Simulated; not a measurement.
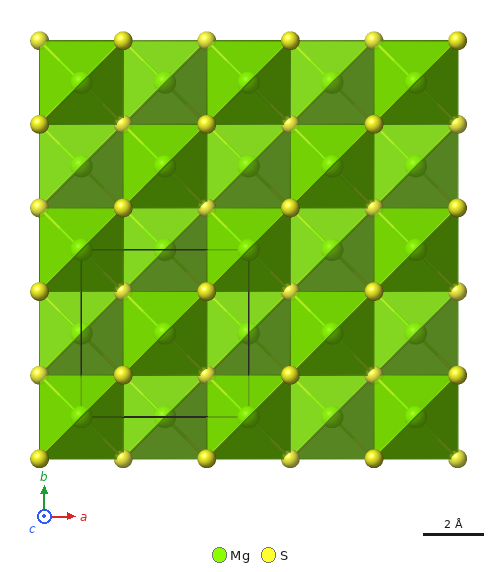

This is the input geometry for a relaxation of crystalline MgS (set up in F-43m). A polyhedral model of the conventional cell (4 times the calculation's cell), repeated 2 × 2 × 1 with one cell outlined, seen along the c axis. Lengths and directions refer to the drawn axes.

Level of theory: DFT PBE, scalar-relativistic, plane waves, PAW; settings changed.

The input:
```yaml
crystal:
  lattice:
    - [0.0, 2.8331200468, 2.8331200468]
    - [2.8331200468, 0.0, 2.8331200468]
    - [2.8331200468, 2.8331200468, 0.0]
  atoms:
    - { symbol: Mg, position: [0.0, 0.0, 0.0] }
    - { symbol: S, position: [0.75, 0.75, 0.75] }
basis:
  ecutwfc: 420
kpoints:
  mp_grid: { grid: [8, 8, 8] }
hamiltonian:
  xc: pbe
scf:
  occupations: { method: gaussian, width: 0.02 }
  convergence: { dr2_threshold: 1.0e-11 }
output:
  forces: true
  eigenvalues: true
  stress: true
relax:
  adjacent_minimum: "off"
  f_tol: 0.005
  max_steps: 80
  cell: { stress_tol: 0.05 }
```

Run as
```bash
dft run input.yaml --threads 1 --pin off --max-ram 2560MiB --backend cpu --events-out ev --progress --plain --runs-dir out
```

**What does the optimiser find from here?**

The atoms keep their places relative to the cell (all moves are under 0.005 Å). The drawn cell changes as follows: a = b = c 5.666 → 5.697 Å (+0.5 %); the volume changes by +1.6 %. Near-neighbour distances that change, for instance: Mg1–S2 2.454 → 2.467 Å. The space group stays F-43m (No. 216). Over 2 accepted moves (3 points after the start) the energy falls by 2.2 meV per cell of the calculation. All forces vanish by symmetry, so only the cell relaxes. Pressure: 0.94 GPa at the start and 0.01 GPa at the end. At 1 point the geometry stayed and the basis and grid were re-selected for the new cell (energy shift of less than 0.05 meV per cell of the calculation at most each time). Cost: 12 s on 1 thread of Arm Neoverse N1, on a shared host, peak memory 0.29 GiB.
